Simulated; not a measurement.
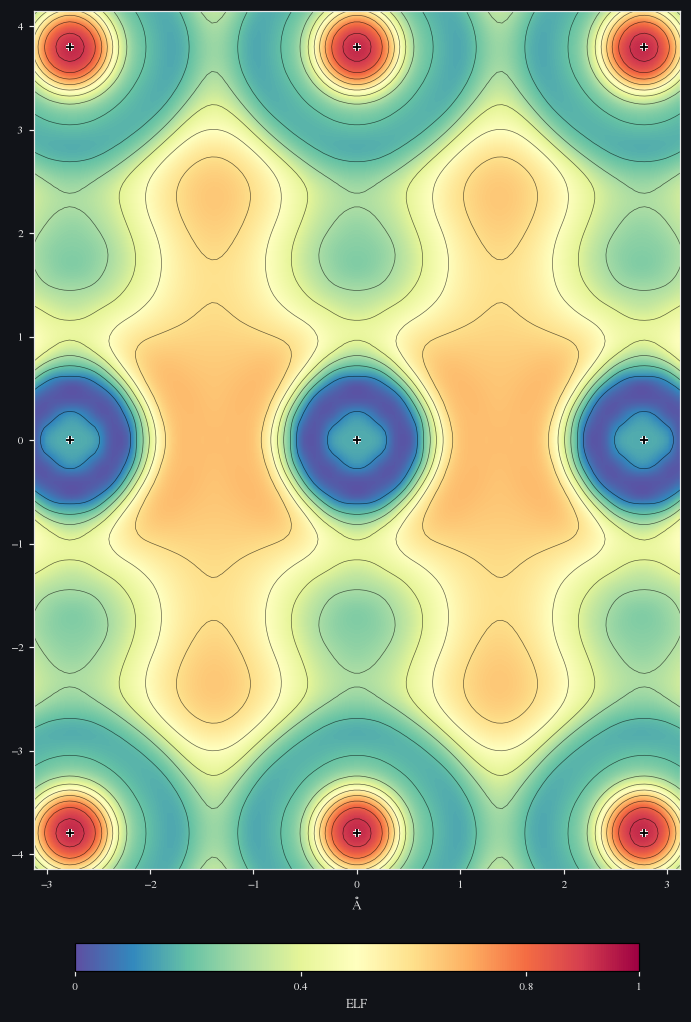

The electron localisation function on a plane through atoms (crosses mark nuclei in the plane).

Level of theory: DFT r2SCAN, scalar-relativistic, plane waves, PAW.

Candidates:
A. Hf2Si, a = 6.56 Å, b = 6.56 Å, c = 5.17 Å, α = 90.00°, β = 90.00°, γ = 90.00°. Space group I4/mcm; a structure from a database of computed crystals, not necessarily the ambient phase.
B. Al3Cu, a = 2.77 Å, b = 2.77 Å, c = 7.59 Å, α = 90.00°, β = 90.00°, γ = 90.00°. Space group P4/mmm; a structure from a database of computed crystals, not necessarily the ambient phase; computed without spin polarisation.
C. Ti3AlC2, a = 3.07 Å, b = 3.07 Å, c = 18.63 Å, α = 90.00°, β = 90.00°, γ = 120.00°. Space group P6₃/mmc; computed without spin polarisation.

Which candidate gave the map?

Answer. Candidate B: Al3Cu on the (100) plane of the conventional cell, which holds Al and Cu. Al–Al (2.77 Å): the ELF peaks at about 0.65 between the atoms. Cu–Cu (2.77 Å): the ELF is about 0.30 at the midpoint; no localised pair shows between them.

Cost: 3 timed runs behind this (r2SCAN cell relaxation; inputs of 4 to 12 atoms) took 41 s to 12 min of wall time each, on 1 to 2 threads of various AMD EPYC and Intel Xeon processors. The hosts were shared with other jobs. The program was a development build.
